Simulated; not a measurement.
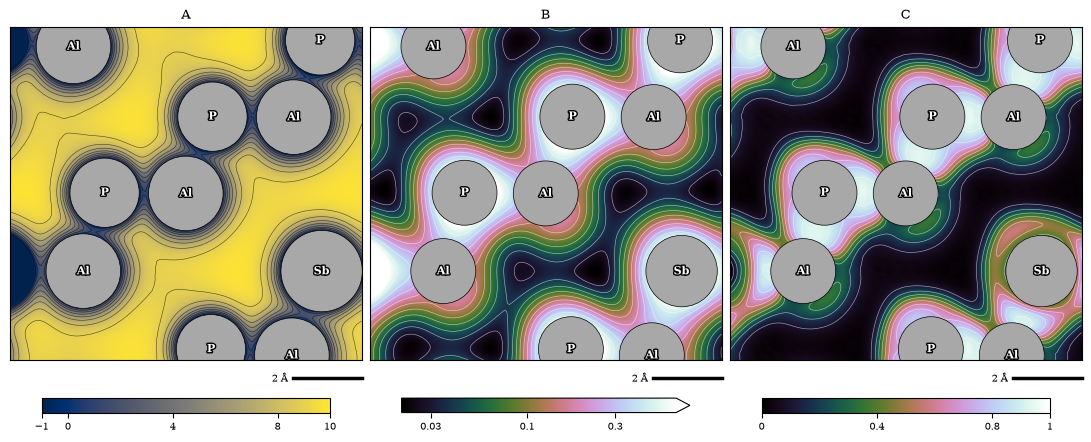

Al16SbP15 (cell charge −1, with a compensating background) (cell with a defect): 3 fields on the (011̄) plane of the calculation cell, with unlabelled colour scales. Grey discs cover the atomic cores.

Spin-polarised.

The calculation used DFT PBE, scalar-relativistic, plane waves, PAW.

**Which field does each panel show? The fields are: electron localisation function, electrostatic potential energy of an electron and valence pseudo-density.**

Panel A: electrostatic potential energy of an electron (low next to the atoms, rising into the space between them). Panel B: valence pseudo-density. Panel C: electron localisation function. From the grid: Al–P (2.37 Å): the density is about 0.52 e/Å³ at the midpoint; the ELF peaks at about 0.95 between the atoms. Al–Sb (2.60 Å): ρ at the midpoint is about 0.45 e/Å³; the ELF peaks at about 0.90 between the atoms.

Run time: the PBE relaxation behind this (32 atoms in its input) took 40 s on 4 threads of Arm Neoverse V1, with a peak memory of 1.6 GiB. The host was shared, so the time is rough. The program was a development build.
